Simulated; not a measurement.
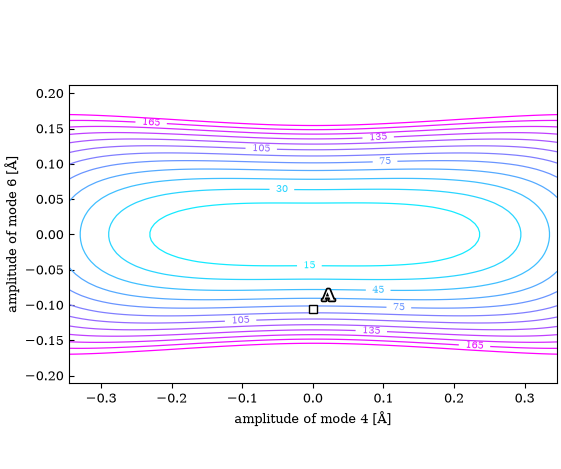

InSb (Imm2, No. 44; 2 atoms in the cell). 
- The energy is mapped over two normal modes frozen in (zone-centre modes of the 2-atom cell of this scan).
- Coordinates scanned: (1) amplitude of mode 4 (14 cm⁻¹), largest displacement; (2) amplitude of mode 6 (128 cm⁻¹), largest displacement.
- Nothing is relaxed (the cell and all other modes fixed).
- Grid: 5 × 5 points; 15 points were computed and 10 follow by symmetry.
- Points are written as (first, second).
- Energies are in meV per cell, from the lowest grid point.
- All numbers below come from DFT PBEsol, scalar-relativistic, plane waves, PAW. Settings: cutoff 420 eV, k-mesh 16×16×16, gaussian smearing 0.15 eV, no spin polarisation.

The picture shows contour lines labelled in meV (none above 180), the point A. Between grid points the surface is interpolated.

> Which way does the force act at A, and how strong is it?

A, at (0.000 Å, −0.105 Å), is not a stationary point. The computed force is nearly zero along the first coordinate and 1700 meV for each Å towards larger values of the second coordinate.

PAW datasets: the set soft_1.

Run time: the run behind this (2 atoms in its input) took 21 min of wall time on 2 threads of Arm Neoverse N1. The command was `dft run input.yaml --threads 2 --pin off --max-ram 4096MiB --backend cpu --events-out ev --progress --plain --runs-dir out`. The host was shared, so the time is rough. The program was a development build.
